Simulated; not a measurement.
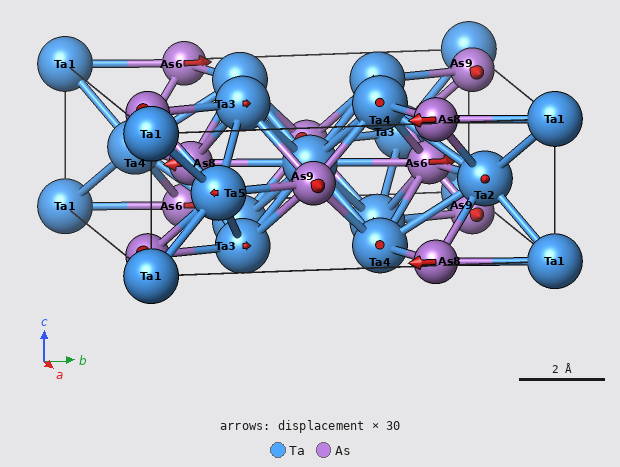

A relaxation of a crystal of Ta5As4 (set up in I4/m). The starting structure is drawn; red arrows show the displacements (the part carried along by the change of the cell is left out), 30 times their true length.

Style: ball-and-stick. Shown: the conventional cell (2 times the calculation's cell), slightly off an axis. Lengths and directions refer to the drawn axes.

Theory: DFT PBEsol, scalar-relativistic, plane waves, PAW.

Input file:
```yaml
crystal:
  lattice:
    - [-4.89875, 4.89875, 1.7148]
    - [4.89875, -4.89875, 1.7148]
    - [4.89875, 4.89875, -1.7148]
  atoms:
    - { symbol: Ta, position: [0.0, 0.0, 0.0] }
    - { symbol: Ta, position: [0.6318, 0.305, 0.9368] }
    - { symbol: Ta, position: [0.695, 0.6318, 0.3268] }
    - { symbol: Ta, position: [0.3682, 0.695, 0.0632] }
    - { symbol: Ta, position: [0.305, 0.3682, 0.6732] }
    - { symbol: As, position: [0.716, 0.0518, 0.7678] }
    - { symbol: As, position: [0.9482, 0.716, 0.6642] }
    - { symbol: As, position: [0.284, 0.9482, 0.2322] }
    - { symbol: As, position: [0.0518, 0.284, 0.3358] }
basis:
  ecutwfc: 420
kpoints:
  mp_grid: { grid: [12, 12, 12] }
hamiltonian:
  xc: pbesol
scf:
  occupations: { method: gaussian, width: 0.1 }
output:
  forces: true
  stress: true
  eigenvalues: true
relax:
  adjacent_minimum: "off"
  f_tol: 0.005
  max_steps: 80
  cell: { stress_tol: 0.05 }
```

Command:
```bash
dft run input.yaml --threads 4 --pin off --max-ram 12288MiB --backend cpu --events-out ev --progress --plain --runs-dir out
```

### Atoms of which element are displaced furthest, and by how much?

Arsenic: up to 0.023 Å, against 0.007 Å for tantalum.

### What happened in the run?

Over 4 accepted moves (6 points after the start) the energy falls by 2.2 meV per atom. The largest force component goes from 0.16 to 0.0006 eV/Å. Pressure: −1.53 GPa at the start and 0.00 GPa at the end. The line search rejected the trial step at point 1 of the run, counted from 0. At 1 point the geometry stayed and the basis and grid were re-selected for the new cell (energy shift of 0.1 meV per atom at most each time). The largest moves relative to the cell, 0.023 Å, are those of As6, As7, As8 and As9. As8 goes along −b. By element the largest moves are As 0.023 Å, Ta 0.007 Å. The volume changes by −1.4 %, with a = b 9.797 → 9.785 Å (−0.1 %), c 3.430 → 3.391 Å (−1.1 %). Near-neighbour distances that change, for instance: Ta1–Ta1 3.430 → 3.391 Å, Ta1–As6 2.828 → 2.847 Å, Ta1–Ta2 2.874 → 2.856 Å, Ta2–Ta3 3.261 → 3.250 Å. The space group stays I4/m (No. 87). Cost: 2.5 min on 4 threads of Intel(R) Xeon(R) 6975P-C (Granite Rapids), on a shared host, peak memory 2.2 GiB.
